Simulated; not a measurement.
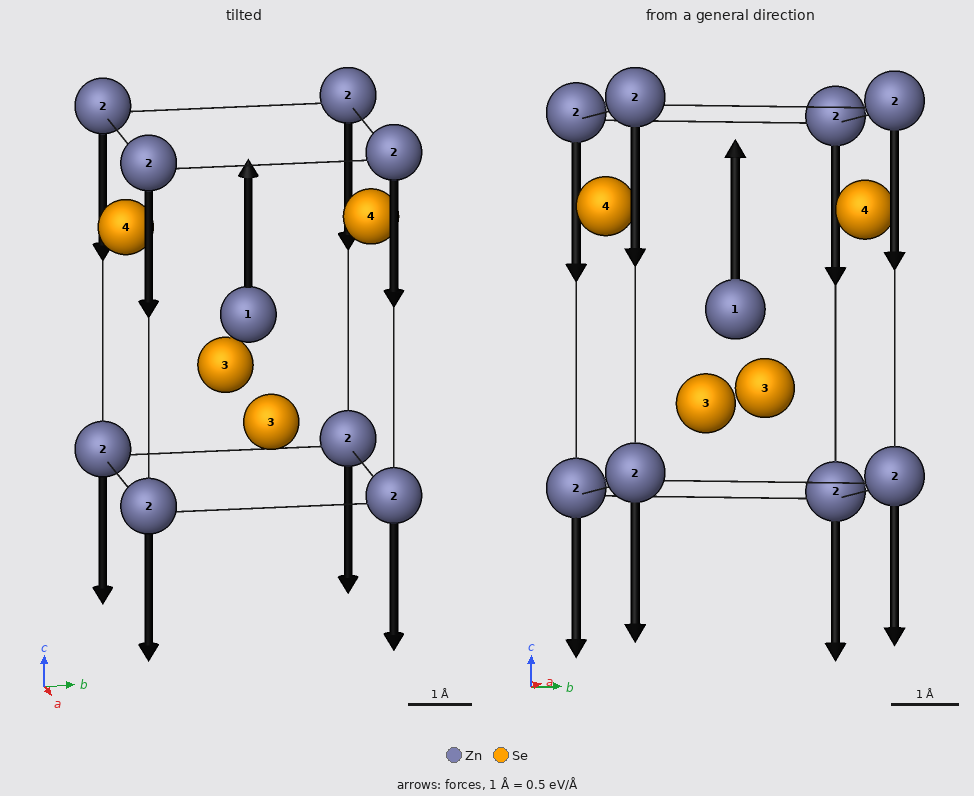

The crystal in a spheres-only representation, seen slightly off an axis and from a general direction. The edges of the simulation cell are marked. The arrows are the computed forces on the atoms.

System: ZnSe. The numbers come from an electronic-structure code, DFT r2SCAN, scalar-relativistic, plane waves, PAW, using E_cut = 500 eV, k-point mesh 8×8×6, Gaussian smearing of 0.05 eV, no spin polarisation.

Do the forces show a relaxed structure?

No. The atoms still feel forces of up to about 1.1 eV/Å, far above a usual threshold of 0.01 to 0.03 eV/Å.

Which atom is furthest from force balance?

Zn1 and Zn2, about 1.1 eV/Å.

The structure comes from a structure as deposited in the Crystallography Open Database. The cell was then strained or its atoms displaced on purpose. The program was used for an electronic-structure calculation on it.

Time and hardware: the r2SCAN single point behind this (4 atoms in its input) took 16 s on 2 threads of virtual AMD Turin (Zen 5), with a peak memory of 0.61 GiB. The host was shared with other jobs. The program was a development build.
